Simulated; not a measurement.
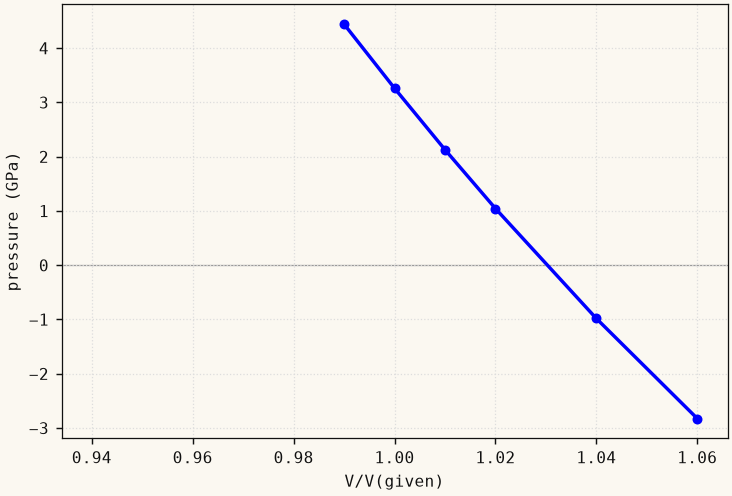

Plotted: pressure against V/V(given) for Hf, space group Fm-3m (No. 225).

Cell as given: a = 3.140 Å, b = 3.140 Å, c = 3.140 Å, α = 60.00°, β = 60.00°, γ = 60.00°; 1 atom.

Computed with an electronic-structure code: periodic Kohn-Sham DFT of a crystal at fixed atoms, scaled to the stated factor times the given cell; pressure positive in compression. Level: PBE.

method frozen-core PAW; relativity scalar; k mesh 13×13×13; occupations Fermi–Dirac; smearing width 0.03 eV; wave cutoff 420 eV; PAW set soft_2.

V(given) is 21.88 Å³/atom.

The points at V/V(given) 0.94, 0.96 and 0.98 are left out of the plot. What values does the calculation give there?

```json
{"V/V(given)": "0.94", "pressure (GPa)": "11.2"}
{"V/V(given)": "0.96", "pressure (GPa)": "8.3"}
{"V/V(given)": "0.98", "pressure (GPa)": "5.7"}
```

Note: no spin-orbit coupling on heavy atoms.

Cost: 9 timed runs behind this needed 3.7 to 8 s of wall time each (median 3.9 s), on one thread of Arm Neoverse V1. The hosts were shared, so the times are rough. The program was a development build.
